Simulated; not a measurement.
The coordinates of a crystal:

```yaml
crystal:
  lattice:
    - [3.33762, -3.33762, 0.00000]
    - [3.33762, 3.33762, 0.00000]
    - [0.00000, 0.00000, 4.72525]
  atoms:
    - { symbol: In, position: [0.00000, 0.00000, 0.00000] }
    - { symbol: In, position: [0.50000, 0.00000, 0.50000] }
    - { symbol: In, position: [0.50000, 0.50000, 0.00000] }
    - { symbol: In, position: [0.00000, 0.50000, 0.50000] }
```

Question: What does this file describe?

Answer: The element is indium. Within 0.01 Å the space group is Fm-3m (No. 225), face-centred cubic: face-centred cubic (Cu type). The cell holds four atoms. Each In atom has twelve In in a cuboctahedral arrangement at 3.34 Å around it. The bonds build a three-dimensional framework.

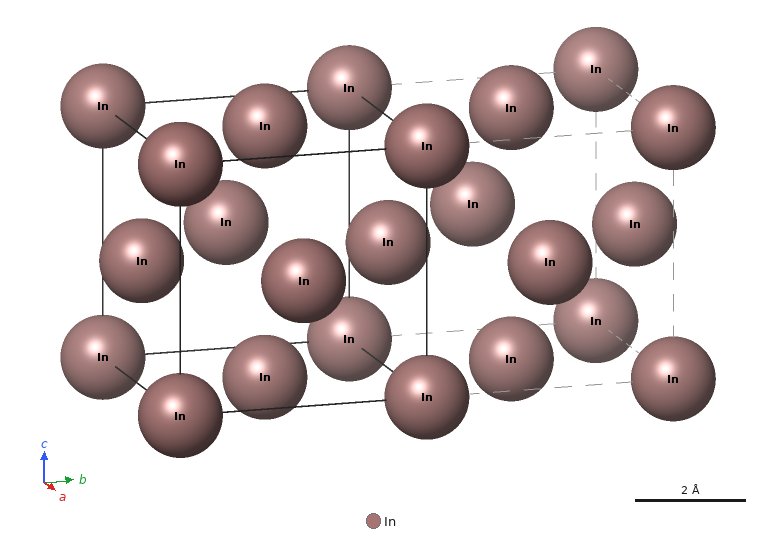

The crystal in a spheres-only representation, seen slightly off an axis. The picture spans 1×2×1 cells, one drawn cell (a repeat of the simulation cell) being drawn with solid lines. Colours: indium brown.

Its origin is a structure based on an entry of the Materials Project. The final geometry of a relaxation with DFT r2SCAN, scalar-relativistic, plane waves, PAW is shown.

Time and hardware: the r2SCAN cell relaxation behind this took 27 s of wall time on 8 threads of Intel Xeon at 2.7 GHz, with a peak memory of 0.63 GiB. Command: `dft run input.yaml --threads 8 --pin off --max-ram 20480MiB --backend cpu --events-out ev --progress --plain --runs-dir out`. The host was shared, so the time is rough. The program was a development build.
